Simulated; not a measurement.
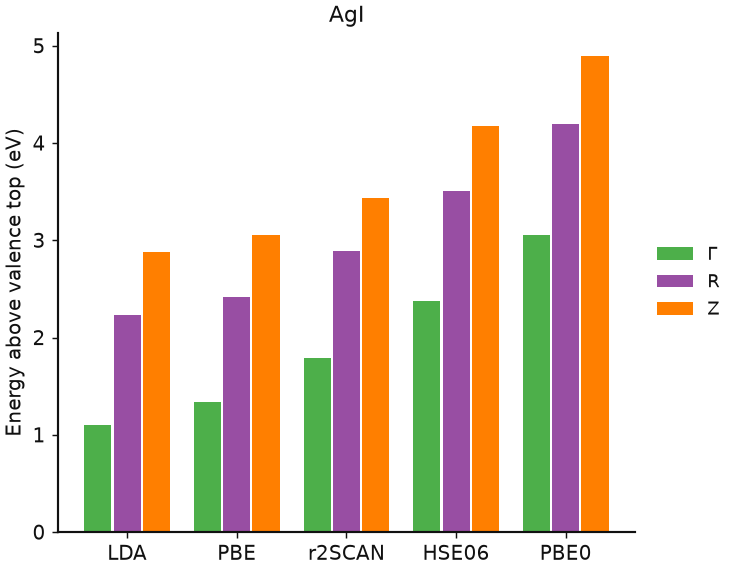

Lowest conduction level at each named k point, counted from the valence-band top at Γ, by several methods on one cell of AgI, space group P4/nmm (No. 129), 4 atoms in the cell, relaxed with r2SCAN+rVV10; a = 4.395 Å, c = 6.431 Å (tetragonal axes). All runs are without spin-orbit coupling and carry no moments. The names follow the standardised cell of this lattice; in reduced coordinates of the cell that was run, R is (0, 0.5, 0.5) and Z is (0, 0, 0.5).

Does HSE06 shift these levels rigidly from PBE?

The shifts are +1.04 eV at Γ, +1.09 eV at R and +1.12 eV at Z, and at points that aren't plotted +1.17 eV (X), +0.95 eV (M) and +1.19 eV (A): over the named points that both runs hold, a spread of 0.24 eV on a mean of 1.09 eV, so one shift describes them only roughly.

How do the methods rank at Γ?

From low to high: LDA 1.10, PBE 1.34, r2SCAN 1.79, HSE06 2.38, PBE0 3.05 eV.

Do the methods agree on which of these conduction levels is lowest?

Yes: all put it at Γ.

```csv
method,program,Γ (eV),R (eV),Z (eV)
LDA,unnamed code,1.10,2.23,2.88
PBE,unnamed code,1.34,2.42,3.05
r2SCAN,unnamed code,1.79,2.89,3.43
HSE06,unnamed code,2.38,3.51,4.17
PBE0,unnamed code,3.05,4.20,4.89
```

Settings. LDA: built-in PAW set, 6×6×4 k mesh, 420 eV cutoff, fixed occupations. PBE: built-in PAW set, 6×6×4 k mesh, 420 eV cutoff, Fermi-Dirac smearing of 0.02 eV. r2SCAN: built-in PAW set, 6×6×4 k mesh, 500 eV cutoff, fixed occupations. HSE06: built-in PAW set, 4×4×4 k mesh, 420 eV cutoff, fixed occupations. PBE0: built-in PAW set, 4×4×4 k mesh, 420 eV cutoff, fixed occupations.

These are five of the 7 methods that were run on this cell. Spin-orbit coupling is left out, which matters for I. The usual form of AgI is wurtzite or zincblende. LDA, r2SCAN, HSE06 and PBE0: the PAW data sets were made with another functional. LDA, GGA and most meta-GGA functionals understate gaps. HSE06 and PBE0: the k mesh is thin for exact exchange. The names follow the standardised cell of this lattice; in reduced coordinates of the cell that was run, X is (0, 0.5, 0), M is (0.5, 0.5, 0) and A is (0.5, 0.5, 0.5).

Wall times with 4 atoms in the input: PBE single point, 3 s on 4 threads; LDA single point, 5.8 s on 2 threads; r2SCAN single point, 7 s on 4 threads; HSE06 single point, 78 s on 4 threads; PBE0 single point, 2.5 min on 2 threads. They ran on Arm Neoverse V1. Launch command of the longest: `dft run input.yaml --threads 2 --pin off --max-ram 2211MiB --backend cpu --events-out ev --progress --plain --runs-dir out`. This isn't a like-for-like benchmark. The hosts were shared, and the program was a development build.
